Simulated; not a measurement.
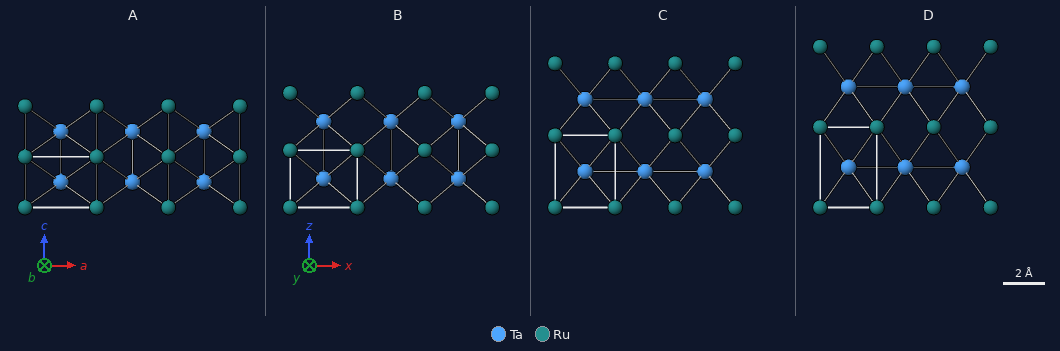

A scan of crystalline TaRu (Pm-3m) along one coordinate. x, y and z are the Cartesian axes of the input. The picture is a ball-and-stick view of the cell of the calculation, repeated 3 × 2 × 2 with one cell outlined, seen along the b axis.

Computed with an electronic-structure code, DFT r2SCAN, scalar-relativistic, plane waves, PAW. Settings: plane-wave cutoff 500 eV; k-point mesh 16 × 16 × 16; occupations gaussian; smearing width 0.15 eV; no spin polarisation. Energies (free energies at the smearing named) are counted from the cell as listed in its source, which wasn't relaxed.

Q: What is being scanned?

A: The ratio of the cell's length along z to its lengths across, counted as 1 for the reference, is changed at fixed volume (a tetragonal or Bain path), with the atoms kept at their fractional coordinates. In the frames the relative ratio is 0.707 (A), 0.85 (B), 1.20 (C), 1.414 (D). Their energies are 589 meV/atom, 73 meV/atom, −4 meV/atom, 196 meV/atom.

Cost: 5 of the runs behind this (r2SCAN single point; inputs of 2 atoms) needed 11 to 40 s of wall time each (median 34 s), on one thread of Arm Neoverse V2. The hosts were shared with other jobs. The program was a development build.
